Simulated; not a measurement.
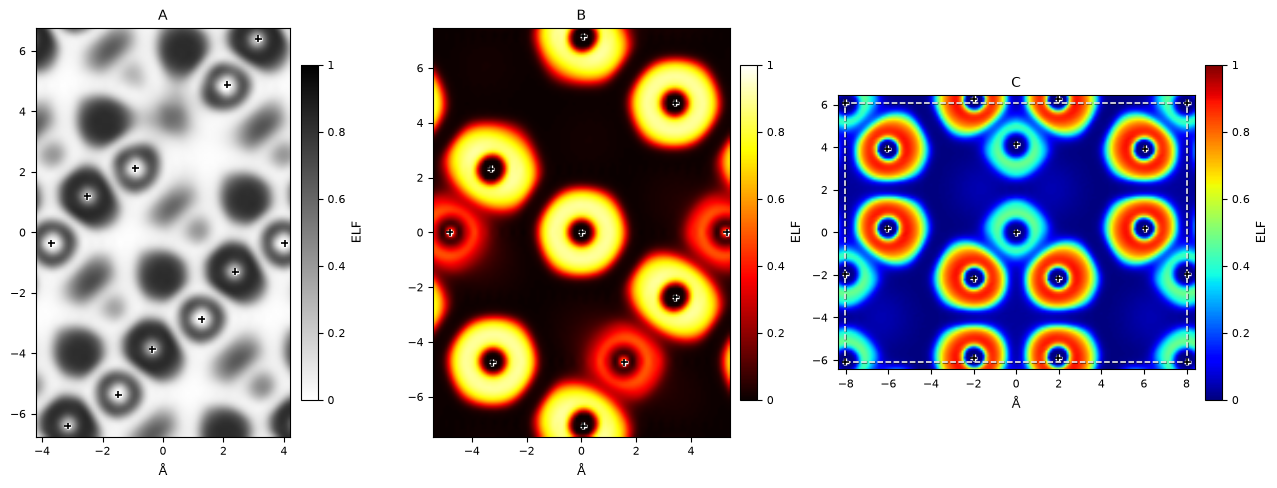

The ELF of 3 systems, each on a plane through atoms (crosses mark nuclei in the plane).

Computed with DFT PBE, scalar-relativistic, plane waves, PAW.

System 1: Ti10O19 (cell with a defect), the (110) plane of the calculation cell. Computed without spin polarisation.

```xyz
29
Lattice="5.6988 -1.8996 -4.8485 1.8996 5.6988 4.8485 -1.8996 -5.6988 4.8485" Properties=species:S:1:pos:R:3 pbc="T T T"
Ti    1.9127   -1.9120    4.8172
Ti    3.7840   -0.0186    0.0311
Ti    0.0114   -0.0006    0.0315
Ti    1.8831    1.8926    4.8171
Ti    3.7976   -3.8087   -0.1493
Ti    3.8241   -1.7585    2.4629
Ti    5.6708   -0.1612   -2.3849
Ti    1.8981   -0.0099    7.2580
Ti    3.7604    1.9690    2.4019
Ti    0.0358   -1.9891    2.4019
O     0.0477   -0.0537    2.0225
O     3.8532    3.8124    1.9896
O     3.7472    0.0340    2.0222
O     1.8431    1.8666    6.8383
O     3.8228   -1.8644    4.4557
O     5.6721   -0.0549   -0.3924
O     1.8979   -0.0098   -0.4150
O     3.7791    1.8935    4.3870
O     0.0172   -1.9125    4.3869
O     3.7986   -2.0086    0.5049
O     3.7970   -5.6087    0.5056
O     1.8981   -0.0098    5.2418
O     3.8007    1.8999    0.4041
O     1.8949    3.7791    5.2532
O     5.6973    1.8891    2.7886
O    -0.0105   -0.0962    7.6876
O     1.9520   -2.0599    2.8122
O     1.9069   -5.6219    2.8392
O     1.8440    2.0401    2.8122
```

System 2: Cs3Bi2Br9, the (110) plane of the conventional cell. Space group P-3m1.

System 3: CsPb2Br5, the (11̄0) plane of the conventional cell. Space group I4/mcm; a cell that goes back to a database of computed crystals (as listed there, or changed since), not necessarily the ambient phase.

Question: Which map belongs to which system?

Answer: Panel A is system 1, Ti10O19: the plane holds Ti and O. Ti–O (1.85 Å): the ELF peaks at about 0.80 in the valence shell of O, 0.6 Å from its nucleus, and is about 0.25 at the midpoint; no localised pair shows between them. Panel B is system 2, Cs3Bi2Br9: the plane holds Cs, Bi and Br. Bi–Br (2.76 Å): the ELF is about 0.40 at the midpoint and 0.30 at its lowest between the atoms. Panel C is system 3, CsPb2Br5: the plane holds Pb and Br. Pb–Br (2.93 Å): the ELF is about 0.30 at the midpoint.

Wall times: PBE cell relaxation (2 runs, 14 to 16 atoms), 14 to 34 s each; PBE relaxation (29 atoms), 32 s. They ran on 8 threads of Arm Neoverse V2 or Intel Xeon 6975P-C (Granite Rapids). Launch command: `dft run input.yaml --threads 8 --pin off --max-ram 22528MiB --backend cpu --events-out ev --progress --plain --runs-dir out`. Each time covers all that its run computed. The hosts were shared, and the program was a development build.
